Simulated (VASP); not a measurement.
**Energy of TiC along an even scaling of the cell**

System: TiC (2 atoms in the cell).
Method: Kohn-Sham DFT of a periodic cell, PBEsol, VASP PAW PBE potentials, recommended, no spin polarisation (VASP 6.6.1).

The 7 runs differ only in the geometry, by an even scaling of the cell at fixed fractional positions. The structure derives from a Materials Project entry.

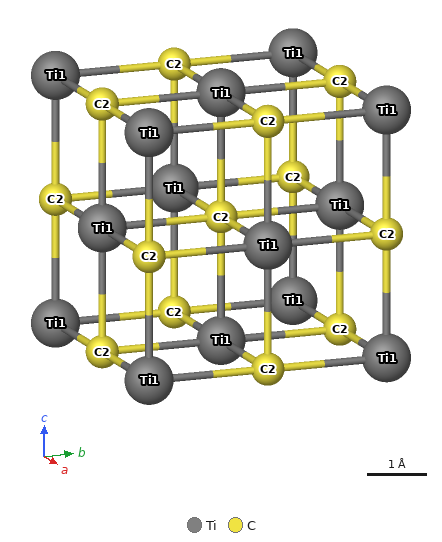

Figure 1. The structure of run 4 (ball-and-stick view of the cell 4 times as large as that of the calculation, set on its symmetry axes, seen slightly off an axis; atoms are numbered from 1 in the order of the input).

## INCAR of run 4
```
  PREC = Accurate
  ENCUT = 520
  EDIFF = 1E-7
  ISMEAR = -1
  SIGMA = 0.05
  LREAL = False
  LASPH = True
  NELM = 60
  ALGO = Normal
  ISIF = 2
  LWAVE = False
  LCHARG = False
  GGA = PS
  NBANDS = 15
```

## KPOINTS of run 4
```
regular mesh
0
Gamma
  11 11 11
```

## POSCAR of run 4
```
TiC
1.0
    0.0000000000      2.1657188437      2.1657188437
    2.1657188437      0.0000000000      2.1657188437
    2.1657188437      2.1657188437      0.0000000000
Ti C
1 1
Direct
    0.0000000000      0.0000000000      0.0000000000
    0.5000000000      0.5000000000      0.5000000000
```

Command:
```bash
cat potpaw_PBE.64/Ti_sv/POTCAR potpaw_PBE.64/C/POTCAR > POTCAR
mpirun -np 1 vasp_std > vasp.out
```

Lattice vectors (Å) and fractional positions of run 4:
```
   0.000000    2.165719    2.165719
   2.165719    0.000000    2.165719
   2.165719    2.165719    0.000000
Ti  0.000000  0.000000  0.000000
C   0.500000  0.500000  0.500000
```

Run 2 differs from it as follows:
```diff
-    0.0000000000      2.1657188437      2.1657188437
-    2.1657188437      0.0000000000      2.1657188437
-    2.1657188437      2.1657188437      0.0000000000
+    0.0000000000      2.1364487848      2.1364487848
+    2.1364487848      0.0000000000      2.1364487848
+    2.1364487848      2.1364487848      0.0000000000
```

## Results, with one run withheld

| run | volume per atom (Å³) | free energy per atom, from the lowest run given (meV) | pressure (GPa) |
| --- | --- | --- | --- |
| 1 | 9.548 | 11.15 | 10.42 |
| 2 | 9.752 | ? | ? |
| 3 | 9.955 | 0.00 | −1.39 |
| 4 | 10.158 | 4.91 | −6.46 |
| 5 | 10.361 | 15.91 | −11.00 |
| 6 | 10.564 | 32.39 | −15.09 |
| 7 | 10.767 | 53.84 | −18.82 |

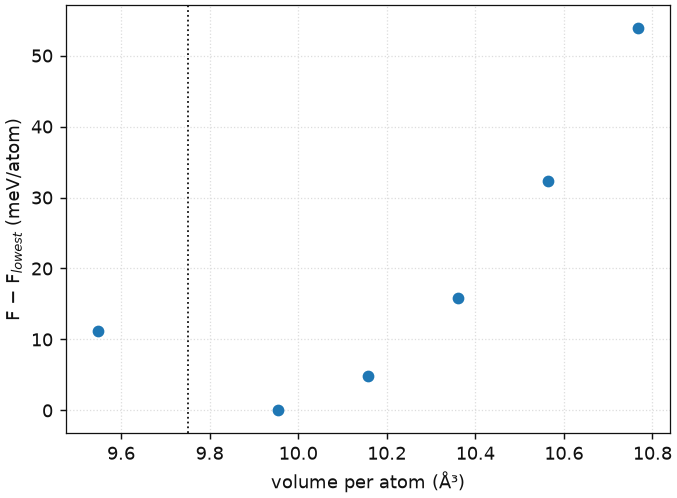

Figure 2. Free energy per atom of the runs given; the dotted line marks run 2.

What should run 2 give?

A cubic polynomial in V^(−2/3) (the Birch–Murnaghan form), fitted to the 6 runs given, misses them by under 0.01 meV per atom. With x = V^(−2/3) − 0.21245 Å⁻², it reads F = 7.274 − 3428.8 x + 3.9303e+05 x² − 15742 x³ (meV per atom). At run 2 it gives 1.81 meV per atom, and the run itself gives 1.84. The slope of the fit gives a pressure −dF/dV of 4.27 GPa there, and the run prints 4.20 GPa. The two needn't agree exactly: the fit is approximate, and the printed stress carries an error of its own. The fit has its minimum at 9.905 Å³ per atom, where V d²F/dV² gives 265 GPa: the bulk modulus at this level, since symmetry fixes the shape and the positions.

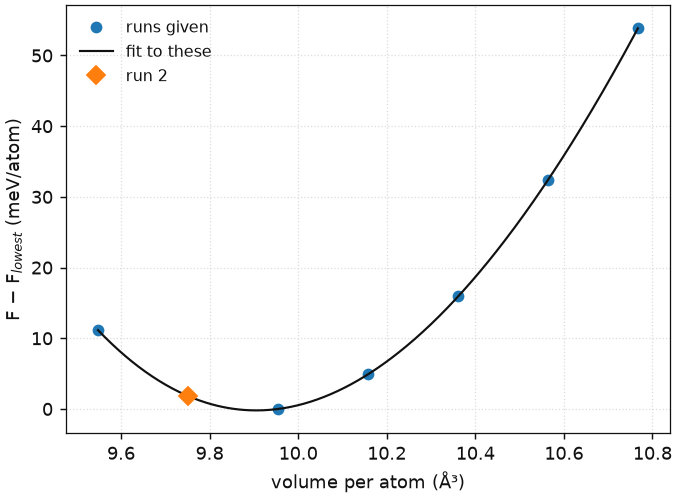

Figure 3. The fit and the withheld run.

## OSZICAR and lines of OUTCAR (run 2)
```
N       E                     dE             d eps       ncg     rms          rms(c)
DAV:   1     0.116882690515E+03    0.11688E+03   -0.80494E+03  1688   0.129E+03
DAV:   2    -0.176822402271E+02   -0.13456E+03   -0.12554E+03  1785   0.332E+02
DAV:   3    -0.249066687777E+02   -0.72244E+01   -0.71170E+01  2174   0.763E+01
DAV:   4    -0.251132302809E+02   -0.20656E+00   -0.20643E+00  2094   0.120E+01
DAV:   5    -0.251179298790E+02   -0.46996E-02   -0.46902E-02  2192   0.159E+00    0.193E+01
DAV:   6    -0.202893515427E+02    0.48286E+01   -0.10864E+01  2370   0.562E+01    0.650E+00
DAV:   7    -0.198308671313E+02    0.45848E+00   -0.17910E+00  1959   0.188E+01    0.529E+00
DAV:   8    -0.197986387464E+02    0.32228E-01   -0.12361E-01  1935   0.447E+00    0.243E+00
DAV:   9    -0.198034338581E+02   -0.47951E-02   -0.61426E-02  2261   0.263E+00    0.958E-01
DAV:  10    -0.198001792012E+02    0.32547E-02   -0.87569E-03  2066   0.141E+00    0.538E-01
DAV:  11    -0.197991377056E+02    0.10415E-02   -0.24701E-03  2009   0.710E-01    0.478E-02
DAV:  12    -0.197991067275E+02    0.30978E-04   -0.22209E-04  1876   0.190E-01    0.201E-02
DAV:  13    -0.197991070020E+02   -0.27447E-06   -0.88149E-06  2100   0.282E-02    0.342E-03
DAV:  14    -0.197991068216E+02    0.18043E-06   -0.52217E-07  2016   0.121E-02    0.409E-03
DAV:  15    -0.197991067475E+02    0.74063E-07   -0.12698E-07  1698   0.377E-03
   1 F= -.19799107E+02 E0= -.19797850E+02  d E =-.251351E-02
[... from OUTCAR:]
  free energy    TOTEN  =       -19.79910675 eV
  energy without entropy =      -19.79659324  energy(sigma->0) =      -19.79784999
 E-fermi :   9.8505     XC(G=0): -13.0733     alpha+bet :-19.5421
  free  energy   TOTEN  =       -19.7991067475 eV
  energy  without entropy=      -19.7965932359  energy(sigma->0) =      -19.79784999
```

Wall-clock times with 2 atoms in the input: PBEsol single point, 14 s; PBEsol equation of state (6 runs), 13 to 18 s each. They ran on one MPI rank of Intel Xeon Platinum 8259CL (Skylake/Cascade Lake). The times give a sense of scale, and aren't a controlled comparison. The hosts were shared with other jobs.
